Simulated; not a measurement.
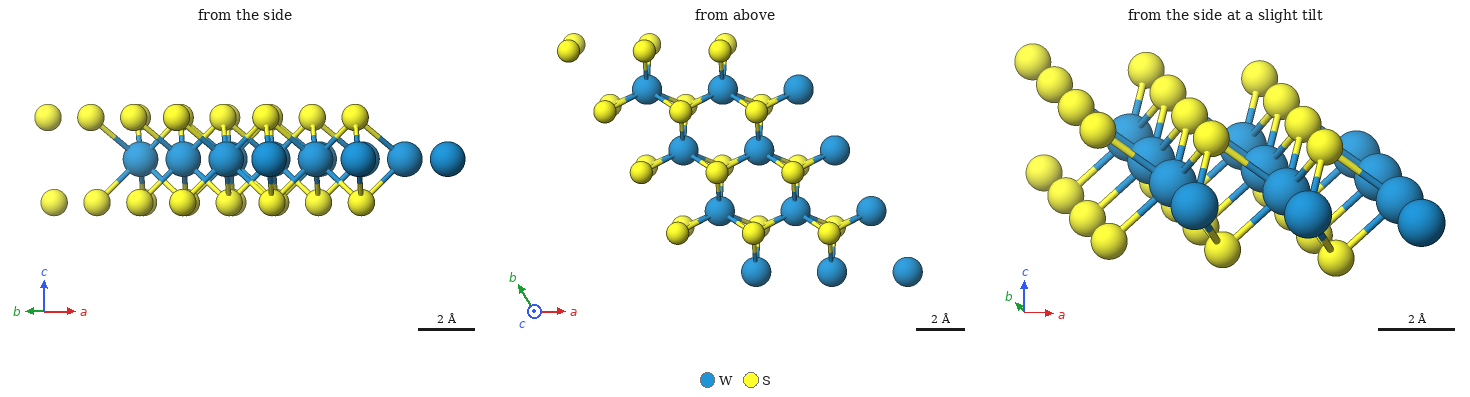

A ball-and-stick picture of a periodic sheet, seen from the side, from above and from the side at a slight tilt. The surface normal points up in side views; the vacuum is left out. 3×4 cells are drawn in the plane, with atoms at the edges repeated.

The cell holds 1 W, 2 S.

> With which atoms do the two faces end?

The top face ends in S, the bottom face in S. The two faces are alike.

> What is the thickness of the slab?

About 3.1 Å from the lowest to the highest atom.

> Name the atomic layers in order from the top face down.

Three planes: S / W / S.

> What bonds hold it together?

Each W has six S in a distorted trigonal prismatic arrangement at about 2.2 to 2.5 Å. The coordination shell of S holds three W in a trigonal pyramidal arrangement at about 2.2 to 2.5 Å. Some metal-metal contacts may not be counted. The contacts within bonding distance build WS2 layers parallel to the surface.

Its origin is a structure listed in the Materials Project. The cell was then strained or its atoms displaced on purpose. It went into a calculation with the program.

At this level of theory the run's own cell isn't at rest (compressed, at 5 GPa and forces up to 3.4 eV/Å), so its distances can differ from those at equilibrium, the more so the softer the solid.

Cost: the PBEsol single point behind this (3 atoms in its input) took 56 s on one thread of Intel Xeon at 2.5 GHz (Skylake/Cascade Lake), with a peak memory of 0.59 GiB. Launch command: `dft run input.yaml --threads 1 --pin off --max-ram 2560MiB --backend cpu --events-out ev --progress --plain --runs-dir out`. The host was shared, so the time is rough. The program was a development build.
